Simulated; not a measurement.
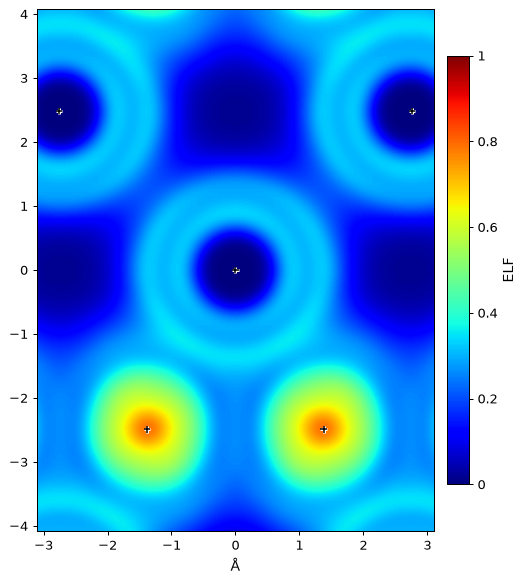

The ELF on a plane through atoms (crosses mark nuclei in the plane).

Level of theory: DFT PBE, spin-orbit coupling, plane waves, PAW.

Candidates:
A. CaSnO$_{3}$, a = 3.94 Å, b = 3.94 Å, c = 3.94 Å, α = 90.00°, β = 90.00°, γ = 90.00°. Space group Pm-3m; started from the perovskite prototype; computed pressure about 16 GPa in this cell.
B. CuTe, a = 5.90 Å, b = 5.90 Å, c = 5.90 Å, α = 90.00°, β = 90.00°, γ = 90.00°. Space group F-43m; started from the zincblende prototype, which need not be the ambient phase.
C. SnAu, a = 4.31 Å, b = 4.31 Å, c = 5.51 Å, α = 90.00°, β = 90.00°, γ = 120.00°. Space group P6₃/mmc; started from the SnAu prototype; computed pressure about 6 GPa in this cell.

Which system is this?

Candidate C: SnAu on the (110) plane of the conventional cell, which holds Sn and Au. Au–Au (2.76 Å): the ELF is about 0.25 at the midpoint (no shared electron pair shows on this line). Sn–Au (2.85 Å): the ELF is about 0.35 at the midpoint.

Cost: 3 timed runs behind this (PBE single point with spin-orbit coupling; inputs of 2 to 5 atoms) needed 10 to 26 s of wall time each, on 4 to 8 threads of various Arm Neoverse and Intel Xeon processors. The hosts were shared, and the program was a development build.
